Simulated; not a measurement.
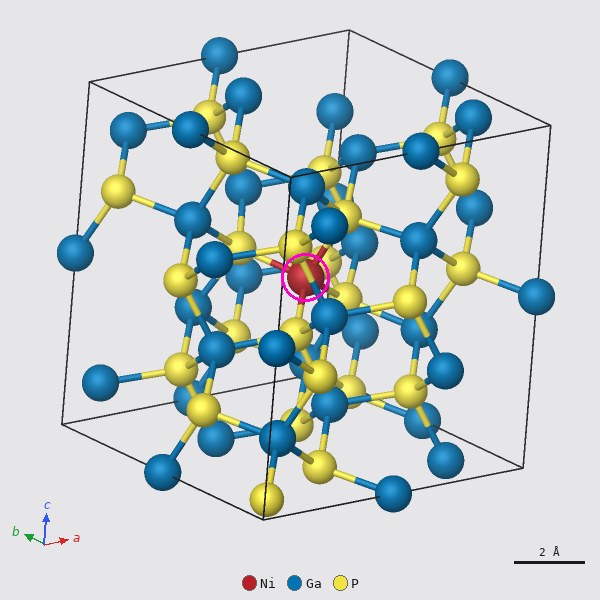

Ball-and-stick representation of a periodic structure, projected from a general direction. Atoms at the boundary of the supercell (the box) are drawn once for each face, edge or corner they touch. The host is GaP, in a cell of 48 sites, and the cell carries a charge of -1. A ring marks the defect's site.

### Identify the point defect.

Nickel on a gallium site (a substitutional impurity). It is bonded to four P in a distorted tetrahedral arrangement at about 2.2 Å.

The numbers come from DFT PBE, scalar-relativistic, plane waves, PAW, using a plane-wave cutoff of 420 eV, Brillouin-zone sampling on a 1×1×1 mesh, Gaussian smearing of 0.01 eV, collinear spins.

### Does the defect carry a magnetic moment?

Yes, 2.0 μB in the cell.

The atoms were relaxed in the host's cell with the program, DFT PBE, scalar-relativistic, plane waves, PAW.

Run time: the PBE relaxation behind this (48 atoms in its input) needed 32 s of wall time on 4 threads of Arm Neoverse V2, with a peak memory of 1.8 GiB. The machine was shared, so the time is rough. The program was a development build.
